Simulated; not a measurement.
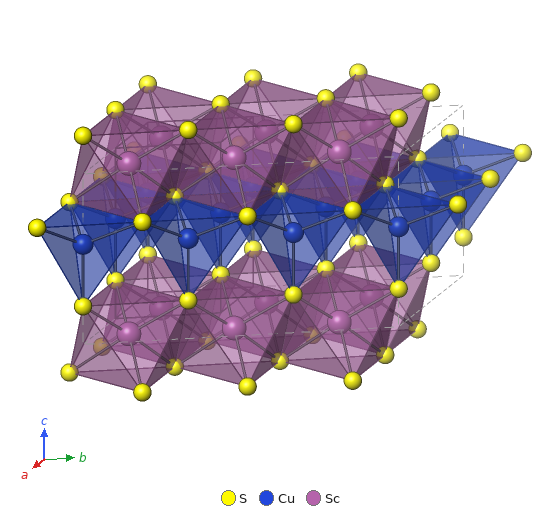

Polyhedra are drawn about Cu and Sc (bonds: Cu–S below 2.7 Å and S–Sc below 3 Å); other atoms are plain spheres.

The compound is ScCuS2 (space group P3m1, No. 156), taken as the input geometry of an electronic-structure calculation (not necessarily at equilibrium).

Sharing among the drawn polyhedra:

```
site        polyhedron  corner-sharing neighbours  edge-sharing  face-sharing   bond (Å)
  Cu  CuS4 tetrahedron                         12             3             0  2.22–2.36
  Sc   ScS6 octahedron                          6             9             0  2.55–2.65
```

They form a three-dimensional framework of corner- and edge-sharing octahedra and tetrahedra.

The calculation behind this (8 atoms in its input) took 56 s on 2 threads of Arm Neoverse V1, with a peak memory of 0.82 GiB. The host was shared, so the time is rough. The program was a development build.
